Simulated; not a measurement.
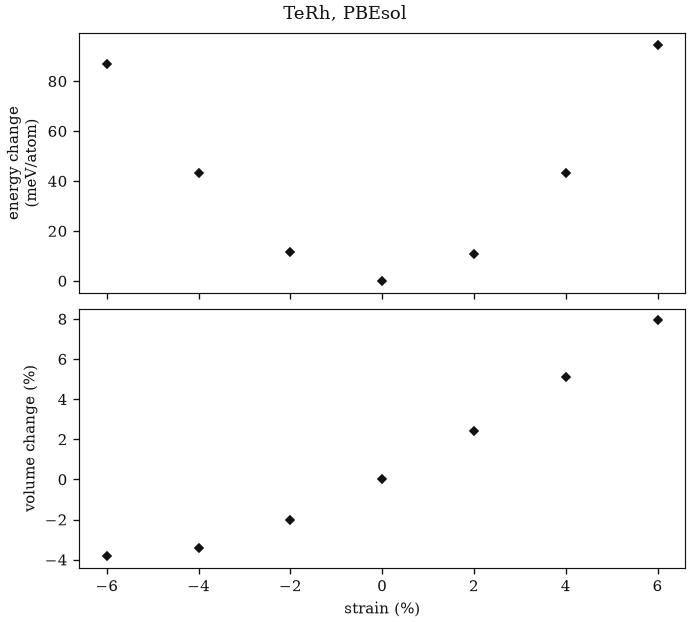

Computed with an electronic-structure code: energy, stress and cell of a relaxed crystal along a series of strains, atoms and what the cell freedom names relaxed within the symmetry; plane waves with PAW datasets, Γ-centred k mesh; energies extrapolated to zero smearing. Level: PBEsol, no spin polarisation.

| setting | value |
| --- | --- |
| wave cutoff | 420 eV |
| k mesh | 18×18×10 |
| occupations | Gaussian |
| smearing width | 0.1 eV |
| strain kind | biaxial in the ab plane |
| cell freedom | length and tilt of c free |

Structure:
```
CELL_PARAMETERS angstrom
4.00692 0.00000 0.00000
-2.00346 3.47009 0.00000
0.00000 0.00000 5.60367
ATOMIC_POSITIONS crystal
Te 0.33333 0.66667 0.25000
Te 0.66667 0.33333 0.75000
Rh 0.00000 0.00000 0.00000
Rh 0.00000 0.00000 0.50000
```

Caption: Energy change and volume change against strain for TeRh, space group P6_3/mmc (No. 194).

The energy rises on both sides of the starting structure, which is therefore the lowest of these points. The energy change is 86.73 meV/atom at strain −6 % and 94.47 meV/atom at 6 %; the lowest computed point is at strain 0 % (0.00 meV/atom), in a single well. The volume change rises from −3.83 % at strain −6 % to 7.93 % at 6 %. The solid is metallic at every point.

Wall-clock times with 4 atoms in the input: PBEsol single point, 27 s; PBEsol cell relaxation (6 runs), 2.2 to 2.8 min each. They ran on one thread of Arm Neoverse V2. Launch command: `dft run input.yaml --threads 1 --pin off --max-ram 2560MiB --backend cpu --events-out ev --progress --plain --runs-dir out`. This isn't a like-for-like benchmark. The hosts were shared with other jobs. The program was a development build.
